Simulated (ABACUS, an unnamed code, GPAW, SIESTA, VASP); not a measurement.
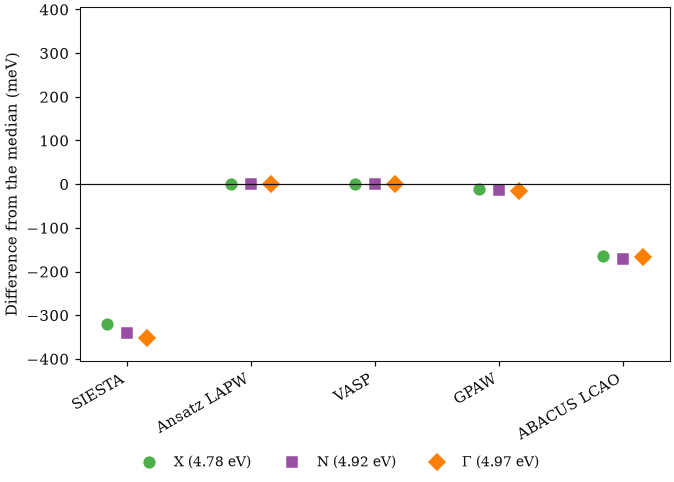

Lowest conduction level at each named k point, counted from the valence-band top at Γ, for ZrSiO$_{4}$, space group I4_1/amd (No. 141), 12 atoms in the primitive cell; a = 6.607 Å, c = 5.982 Å (tetragonal axes). Five programs ran PBE (no spin polarisation, no spin-orbit coupling) on the same cell and 6×6×6 k mesh. The plot shows each result less the median of the plane-wave and all-electron runs, which the legend gives. In reduced coordinates of the cell that was run, X is (0, 0, 0.5) and N is (0, 0.5, 0). The cell is at 7 GPa in unnamed-code LAPW.

What spread should one expect between these programs?

The plane-wave and all-electron programs (unnamed-code LAPW, VASP and GPAW) agree within 17 meV at these points. ABACUS LCAO departs by up to −171 meV (at N) and SIESTA departs by up to −352 meV (at Γ).

| program | kind | valence electrons | X (eV) | N (eV) | Γ (eV) |
| --- | --- | --- | --- | --- | --- |
| SIESTA | local basis | 80 | 4.462 | 4.580 | 4.620 |
| unnamed-code LAPW | all-electron | – | 4.782 | 4.921 | 4.972 |
| VASP | plane waves | 80 | 4.782 | 4.921 | 4.974 |
| GPAW | plane waves | 80 | 4.770 | 4.907 | 4.957 |
| ABACUS LCAO | local basis | 80 | 4.617 | 4.751 | 4.805 |

Settings. PseudoDojo 0.4 standard (PBE files), DZP (energy shift 0.002 Ry) basis, Fermi-Dirac smearing of 0.05 eV (SIESTA). all-electron LAPW, Fermi-Dirac smearing of 0.05 eV (unnamed code). VASP PAW PBE potentials, release 64 (Zr_sv, Si, O), 520 eV cutoff, Fermi-Dirac smearing of 0.05 eV (VASP). GPAW PAW data sets (gpaw-data 1.2.1), 800 eV cutoff, Fermi-Dirac smearing of 0.05 eV (GPAW 26.7.0). PseudoDojo NC SR 0.4.1 PBE standard, DZP LCAO (the cutoffs set its grid) basis, Fermi-Dirac smearing of 0.05 eV (ABACUS 3.10.1).

LDA, GGA and most meta-GGA functionals understate gaps. ABACUS LCAO and SIESTA: the basis of atomic orbitals isn't converged, which shifts gaps and empty levels. ABACUS LCAO: the atomic orbitals were generated for these runs and aren't a published set.

Run times:

|  | unnamed code | VASP | GPAW | ABACUS | SIESTA |
| --- | --- | --- | --- | --- | --- |
| wall time | 73 s | – | – | – | – |
| run on | 8 threads | 1 core | 1 thread | 4 cores (one MPI rank each) | 1 thread |
| processor | Intel Xeon at 2.5 GHz (Skylake/Cascade Lake) | Intel Xeon Platinum 8375C (Ice Lake) | Arm Neoverse V1 | Intel Xeon 6975P-C (Granite Rapids) | Arm Neoverse V1 |
| launch command | `dft run input.yaml --threads 8 --pin off --max-ram 24576MiB --backend cpu --events-out ev --progress --plain --runs-dir out` | `mpirun -np 1 vasp_std > vasp.out` | `OMP_NUM_THREADS=1 python run.py` | `OMP_NUM_THREADS=1 mpirun -np 4 abacus > log` | `siesta < ZrSiO4.fdf > ZrSiO4.out 2>&1` |

Each run was timed once on a host shared with other jobs, which can slow it. A run may also have computed things that aren't shown. The unnamed code was a development build.
